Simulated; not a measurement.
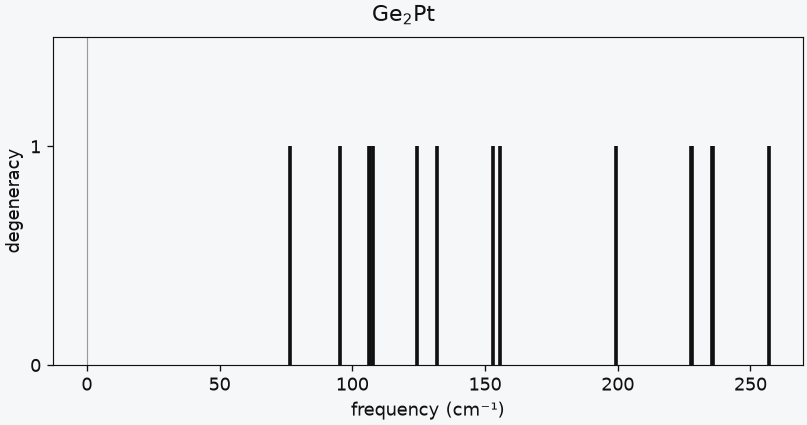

The figure shows the zone-centre optical phonon frequencies (the three acoustic modes are left out) for Ge₂Pt, space group Pnnm (No. 58).

Structure:
```yaml
crystal:
  lattice:
    - [5.71560, 0.00000, 0.00000]
    - [0.00000, 6.17226, 0.00000]
    - [0.00000, 0.00000, 2.90713]
  atoms:
    - { symbol: Ge, position: [0.16675, 0.62839, 0.00000] }
    - { symbol: Ge, position: [0.83325, 0.37161, 0.00000] }
    - { symbol: Ge, position: [0.33325, 0.12839, 0.50000] }
    - { symbol: Ge, position: [0.66675, 0.87161, 0.50000] }
    - { symbol: Pt, position: [0.00000, 0.00000, 0.00000] }
    - { symbol: Pt, position: [0.50000, 0.50000, 0.50000] }
```

How it was computed, with an electronic-structure code: harmonic phonon frequencies at the zone centre with atoms at rest in the given cell, without the long-range term of polar modes, the three translations left out, imaginary frequencies are negative; plane waves with PAW datasets, Γ-centred k mesh. Level: LDA, no spin polarisation.

- wave cutoff: 420 eV
- k mesh: 6×6×12
- occupations: Fermi–Dirac
- smearing width: 0.15 eV
- pressure: 0 GPa
- phonon method: linear response

This calculation gives: highest mode 256.9 cm⁻¹ and lowest optical mode 76.6 cm⁻¹.

Now the level changes from LDA to PBEsol, and the cell is that level's own (17.47 against 17.09 Å³/atom). How do these quantities change?

The highest mode falls from 256.9 to 251.5 cm⁻¹ (−2.1 %) and the lowest optical mode falls from 76.6 to 73.6 cm⁻¹ (−3.9 %).

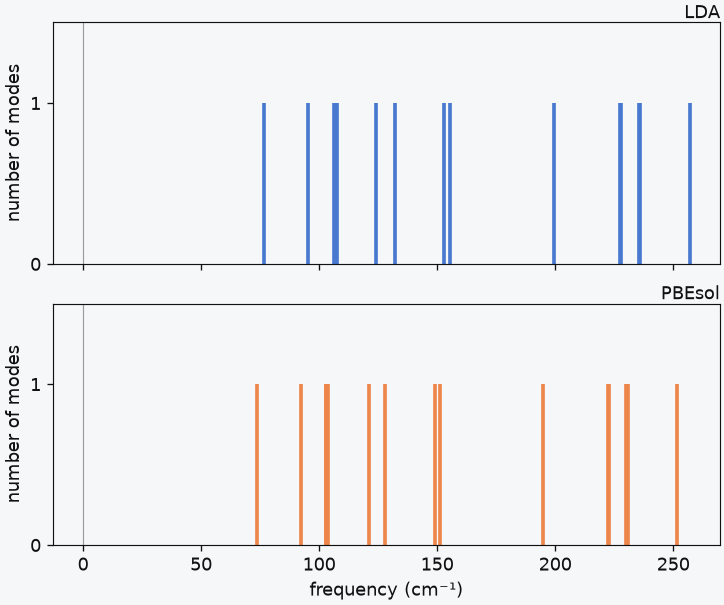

The two results together.

For both, limits of the calculation: metal sensitive to the k mesh.

Wall time of the runs: PBEsol phonon run, 6.5 min; LDA phonon run, 6.7 min. They ran on 2 threads of Arm Neoverse V1. Launch command: `dft run input.yaml --threads 2 --pin off --max-ram 7168MiB --backend cpu --events-out ev --progress --plain --runs-dir out`. Each time covers all that its run computed. The hosts were shared with other jobs. The program was a development build.
